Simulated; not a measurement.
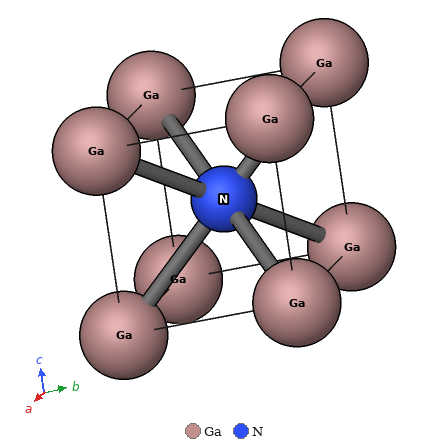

System: GaN, space group Fm-3m (No. 225). The picture shows the cell.

The given structure:
```yaml
crystal:
  lattice:
    - [0.00000, 2.13524, 2.13524]
    - [2.13524, 0.00000, 2.13524]
    - [2.13524, 2.13524, 0.00000]
  atoms:
    - { symbol: Ga, position: [0.00000, 0.00000, 0.00000] }
    - { symbol: N, position: [0.50000, 0.50000, 0.50000] }
```

How it was computed, with an electronic-structure code: all atoms of one element of a crystal moved along a line, all else fixed, by plane-wave density functional theory with PAW datasets, free energies less that of the undisturbed cell; scalar-relativistic. Level: r2SCAN, no spin polarisation.

- wave cutoff: 500 eV
- k mesh: 12×12×12
- occupations: Gaussian
- smearing width: 0.05 eV
- k shift: (0, 0, 0) (mesh steps)
- start: as given
- moved element: Ga
- direction: (0, 0, −1) (Cartesian unit vector)

The points at displacement −0.375, −0.125, 0.25 and 0.5 follow from computed ones by symmetry.

What does the calculation give for the energy change and force along the direction (sum over moved atoms) against displacement? The displacement takes the values −0.5000, −0.3750, −0.2500, −0.1250, 0.0000, 0.0625, 0.1250, 0.1875, 0.2500, 0.3125, 0.3750, 0.4375, 0.5000 Å.

The energy rises on both sides of the starting structure, which is therefore the lowest of these points. The energy change is 1.06 eV/cell at displacement −0.5000 Å and 1.06 eV/cell at 0.5000 Å; the lowest computed point is at displacement 0.0000 Å (0.00 eV/cell), and no other minimum shows. The force along the direction (sum over moved atoms) falls from 8.0 eV/Å at displacement −0.5000 Å to −8.0 eV/Å at 0.5000 Å, and changes sign near 0.00 Å.

```
displacement (Å)  energy change (eV/cell)  force along the direction (sum over moved atoms) (eV/Å)
         -0.5000                     1.06                                                      8.0
         -0.3750                     0.38                                                      3.5
         -0.2500                     0.10                                                      1.2
         -0.1250                     0.02                                                      0.3
          0.0000                     0.00                                                      0.0
          0.0625                     0.00                                                     -0.1
          0.1250                     0.02                                                     -0.3
          0.1875                     0.04                                                     -0.6
          0.2500                     0.10                                                     -1.2
          0.3125                     0.20                                                     -2.1
          0.3750                     0.38                                                     -3.5
          0.4375                     0.65                                                     -5.4
          0.5000                     1.06                                                     -8.0
```

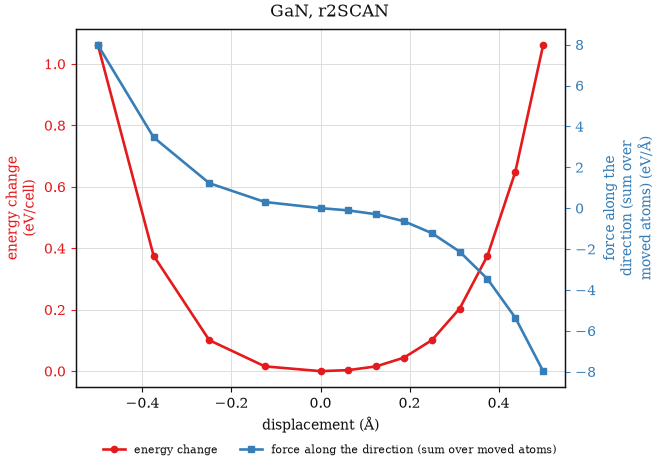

Limits of the calculation: reference crystal is not relaxed.

Timing: 9 of the runs behind this (r2SCAN single point; inputs of 2 atoms) took 3.6 to 10 s of wall time each (median 8.5 s), on one thread of Intel Xeon at 2.7 GHz. Launch command: `dft run input.yaml --threads 1 --pin off --max-ram 2560MiB --backend cpu --events-out ev --progress --plain --runs-dir out`. The hosts were shared with other jobs. The program was a development build.
